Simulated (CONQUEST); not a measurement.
System: ZnGeP₂, space group I-42d (No. 122).

Structure:
```xyz
16
Lattice="5.4600 0.0000 0.0000 0.0000 5.4600 0.0000 0.0000 0.0000 10.7600" Properties=species:S:1:pos:R:3 pbc="T T T"
Ge    0.0000    2.7300    8.0700
Ge    2.7300    0.0000    2.6900
Ge    0.0000    0.0000    5.3800
Ge    2.7300    2.7300    0.0000
Zn    0.0000    2.7300    2.6900
Zn    2.7300    0.0000    8.0700
Zn    0.0000    0.0000    0.0000
Zn    2.7300    2.7300    5.3800
P     1.3650    4.1714    4.0350
P     4.0950    1.4414    9.4150
P     1.2886    1.3650    6.7250
P     4.0186    4.0950    1.3450
P     1.3650    4.0186    9.4150
P     4.0950    1.2886    4.0350
P     1.4414    1.3650    1.3450
P     4.1714    4.0950    6.7250
```

Computed with CONQUEST 1.3: DFT in numerical atomic orbitals with pseudopotentials, no spin polarisation; energies at scaled volumes of the given cell, shape and fractions fixed, counted from the fit's minimum, third-order Birch-Murnaghan fit. Level: LDA.

- k mesh: 4×4×2
- occupations: Fermi–Dirac
- smearing width: 0.05 eV
- potentials: PseudoDojo NC LDA
- program settings: basis DZP, grid points 60,60,108

What does the calculation give for the energy and pressure against volume? The volume takes the values 18.85, 19.25, 19.65, 20.05, 20.45, 20.85, 21.25 Å³/atom.

A third-order Birch–Murnaghan fit gives V0 = 19.61 Å³/atom, B0 = 87.7 GPa and B′ = 5.0. The energy is 8.91 meV/atom at volume 18.85 Å³/atom and 31.88 meV/atom at 21.25 Å³/atom; the lowest computed point is at volume 19.65 Å³/atom (0.03 meV/atom), and no other minimum shows. The pressure falls from 3.82 GPa at volume 18.85 Å³/atom to −5.71 GPa at 21.25 Å³/atom, and changes sign near 19.60 Å³/atom.

```
volume (Å³/atom)  energy (meV/atom)  pressure (GPa)
           18.85               8.91            3.82
           19.25               1.92            1.76
           19.65               0.03           -0.21
           20.05               2.56           -1.73
           20.45               8.91           -3.29
           20.85              18.92           -4.64
           21.25              31.88           -5.71
```

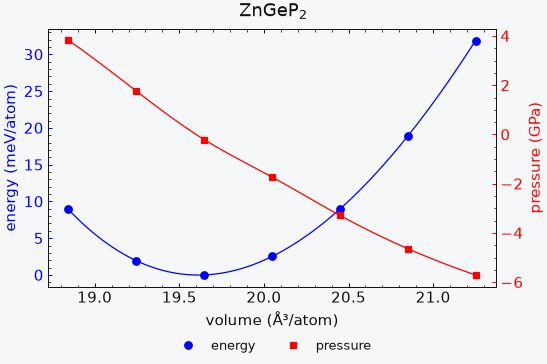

Note: shape and atomic fractions are frozen while scaling, which makes layered, chain and framework solids too stiff.

Time and hardware: the LDA equation of state behind this took 16 min of wall time on one thread of Intel Xeon Platinum 8488C (Sapphire Rapids). The host was shared with other jobs, which can slow a run.
